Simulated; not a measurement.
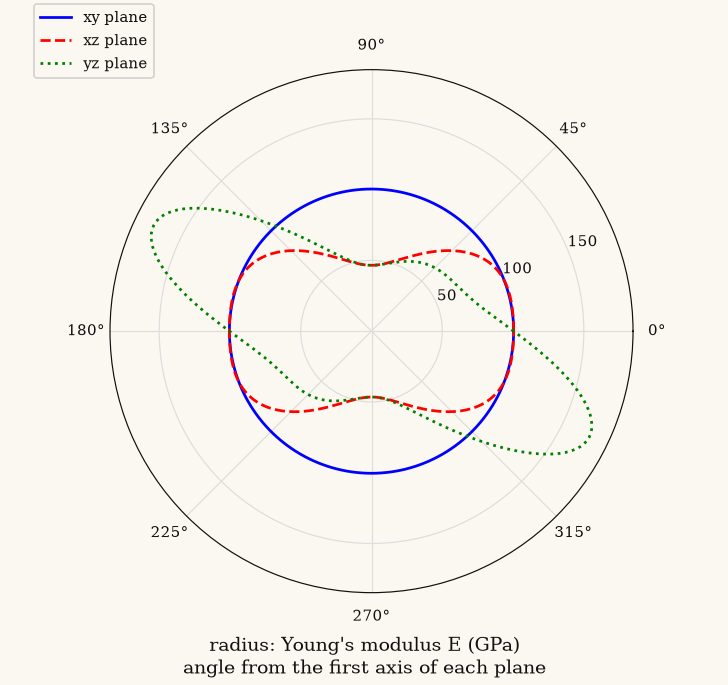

Plotted: Young's modulus as a function of direction in the xy, xz and yz planes for TlIO₃, space group R3m (No. 160).

Structure:
```yaml
crystal:
  lattice:
    - [3.19637, 1.84542, 2.83512]
    - [-3.19637, 1.84542, 2.83512]
    - [0.00000, -3.69085, 2.83512]
  atoms:
    - { symbol: Tl, position: [0.02646, 0.02646, 0.02646] }
    - { symbol: I, position: [0.50443, 0.50443, 0.50443] }
    - { symbol: O, position: [0.89877, 0.45402, 0.45402] }
    - { symbol: O, position: [0.45402, 0.89877, 0.45402] }
    - { symbol: O, position: [0.45402, 0.45402, 0.89877] }
```

Computed with an electronic-structure code: elastic stress-strain coefficients at zero temperature from small strains of the given cell, Voigt order xx yy zz yz xz xy, Cartesian axes of the cell vectors; plane waves with PAW datasets, Γ-centred k mesh. Level: PBE, no spin polarisation.

wave cutoff 420 eV; k mesh 6×6×6; occupations fixed; ions clamped; strain amplitude 0.002.

**How anisotropic is Young's modulus?**

Over all directions E runs from 47 to 171 GPa, a ratio of 3.7, a strong anisotropy.

**What is E along the Cartesian axes and along their diagonal?**

E is 100 GPa along x, 100 GPa along y and 47 GPa along z, and 127 GPa along the body diagonal x + y + z.

Time and hardware: the PBE elastic-constant run behind this (5 atoms in its input) needed 92 s (wall time) on 2 threads (processor not recorded). The program was a development build.
